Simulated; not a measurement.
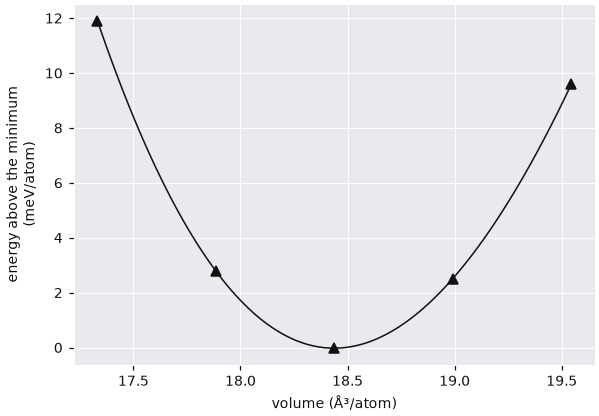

Plotted: energy above the minimum against volume.

Calculation: third-order Birch-Murnaghan fit to density functional energies at scaled volumes of the given relaxed cell, shape and atoms relaxed at each volume (as far as symmetry leaves them free); energies count from the fitted minimum; plane waves with PAW datasets, Γ-centred k mesh. Level: PBEsol, no spin polarisation.

For which of these solids was it computed?
A. SrC₂, I4/mmm (No. 139)
B. YCu₂, Imma (No. 74)
C. SnPd, Pnma (No. 62)

A, SrC₂: energy above the minimum from 0.0 meV/atom to 11.9 meV/atom, V0 18.44 Å³/atom, B0 51.5 GPa. The others give: SnPd, energy above the minimum from 0.0 meV/atom to 27.9 meV/atom, V0 18.96 Å³/atom, B0 115 GPa; YCu₂, energy above the minimum from 0.0 meV/atom to 19.7 meV/atom, V0 17.12 Å³/atom, B0 92.6 GPa.

Cost: 15 of the runs behind this (inputs of 3 to 8 atoms) took 19 s to 9.7 min of wall time each (median 3.5 min), on 1 to 2 threads of various Arm Neoverse processors. The hosts were shared, and the program was a development build.
